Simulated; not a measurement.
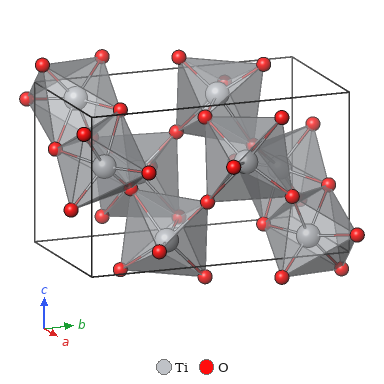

System: TiO₂, space group Pbca (No. 61). The picture shows the conventional cell.

The cell holds 24 atoms.

Calculation: volume and cell lengths of one structure relaxed by several density functionals; plane waves with PAW datasets, Γ-centred k mesh. All runs: no spin polarisation.

- occupations: Gaussian
- smearing width: 0.02 eV

The space group named is that of the starting cell.

Describe the result: the volume by functional. The cases: PBEsol; PBE; PBE+D3(BJ).

PBEsol gives 10.637 Å³/atom, PBE+D3(BJ) 10.773 Å³/atom and PBE 10.976 Å³/atom.

```
functional  volume (Å³/atom)  gap on the k mesh (eV)
    PBEsol            10.637                   2.344
       PBE            10.976                   2.391
PBE+D3(BJ)            10.773                   2.376
```

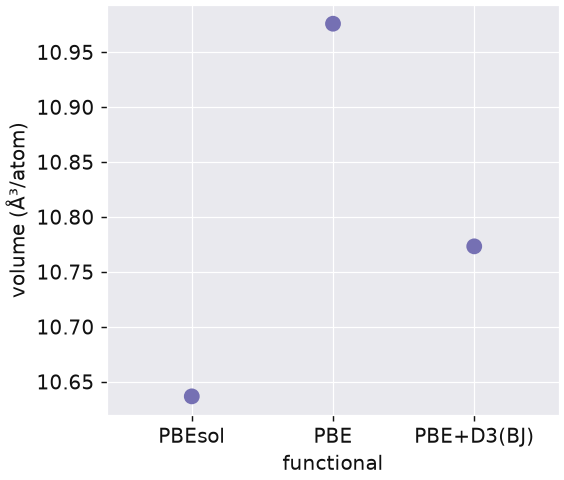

Cost: 3 of the runs behind this (inputs of 24 atoms) took 3.3 to 11 min of wall time each, on 4 threads of Intel Xeon at 2.5 GHz (Skylake/Cascade Lake). The hosts were shared, so the times are rough. The program was a development build.
